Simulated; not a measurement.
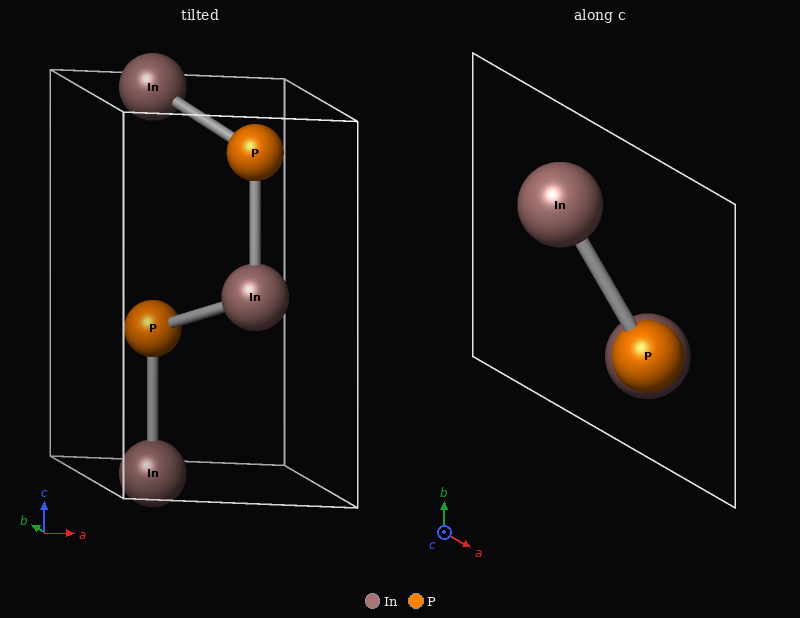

Drawn in the ball-and-stick manner and seen slightly off an axis and along the c axis. The lines enclose the conventional unit cell; boundary atoms appear with their images. Cell: a = 4.17 Å, b = 4.17 Å, c = 6.84 Å, α = 90.00°, β = 90.00°, γ = 120.00°.

The cell started as a structure listed in the Materials Project. Earlier steps of the study may have refined or changed the cell and positions. It was the input of a calculation with the program.

**What can be read from this drawing?**

The compound is InP. The atoms follow space group P6_3mc (No. 186); the Bravais lattice is primitive hexagonal. The structure is of the kind named wurtzite. Cell content: 2 In, 2 P, that is 2 formula units. Each In atom has four P in a tetrahedral arrangement at about 2.6 Å around it. The coordination shell of P holds four In in a tetrahedral arrangement at about 2.6 Å. The bonds build a three-dimensional framework.

The calculation used an electronic-structure code, DFT r2SCAN, scalar-relativistic, plane waves, PAW, with E_cut = 500 eV, 6×6×4 k-mesh, Gaussian smearing of 0.02 eV, no spin polarisation.

**Is it conducting or gapped at this level?**

A semiconductor at this level, with a gap of 1.10 eV, direct.

**How charged are the atoms, by the Bader scheme?**

In +0.98 e; P -0.98 e.

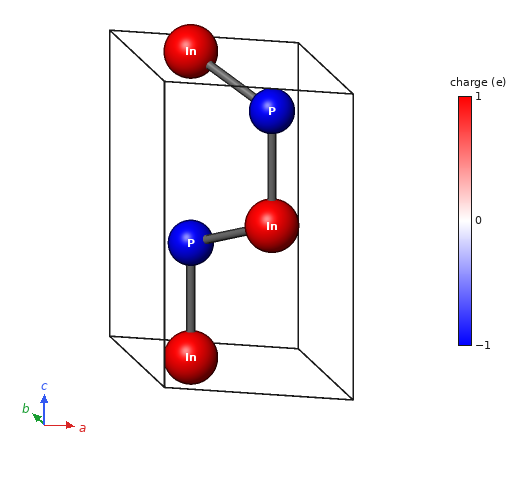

The atoms coloured by those charges. The run's cell of 4 atoms is drawn.

**Do the forces and the stress vanish for this geometry?**

Yes. All forces vanish to within 0.01 eV/Å. The pressure is 0.0 GPa, close to zero.

A run of the r2SCAN single point behind this (4 atoms in its input) took 3.6 min (wall time) on one thread of AMD EPYC 7571, with a peak memory of 0.69 GiB. Launch command: `dft run input.yaml --threads 1 --pin off --max-ram 2560MiB --backend cpu --events-out ev --progress --plain --runs-dir out`. The host was shared with other jobs. The program was a development build.
